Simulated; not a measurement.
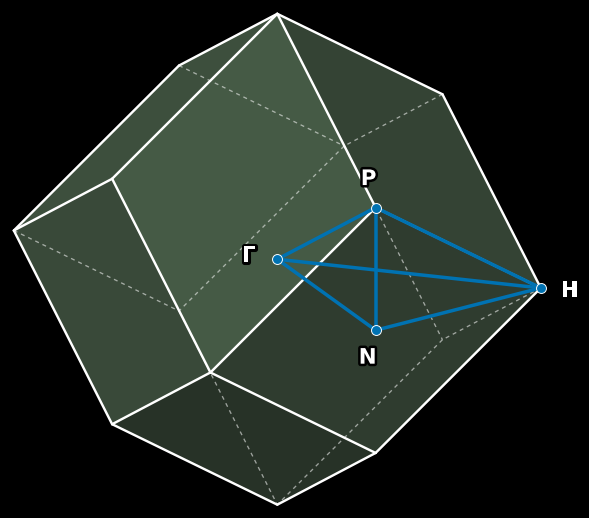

The figure shows the first Brillouin zone with its special points and a band path. Crystal: In, the input geometry of an electronic-structure calculation (not necessarily at equilibrium). The drawing is computed from the coordinates (standard cell, symmetry found to 0.002 Å).

Labels and path follow the convention of Hinuma et al. (2017), as computed by seekpath.

> Which Bravais lattice has this zone?

A body-centred cubic lattice (cI; extended symbol cI1). The zone is a rhombic dodecahedron in its combinatorial type: 12 faces (12 with 4 edges), 24 edges, 14 vertices.

> Write the standard path through the labelled points.

Γ–H–N–Γ–P–H | P–N

The PBE single point behind this took 1.5 s of wall time on one thread (processor not recorded). The program was a development build.
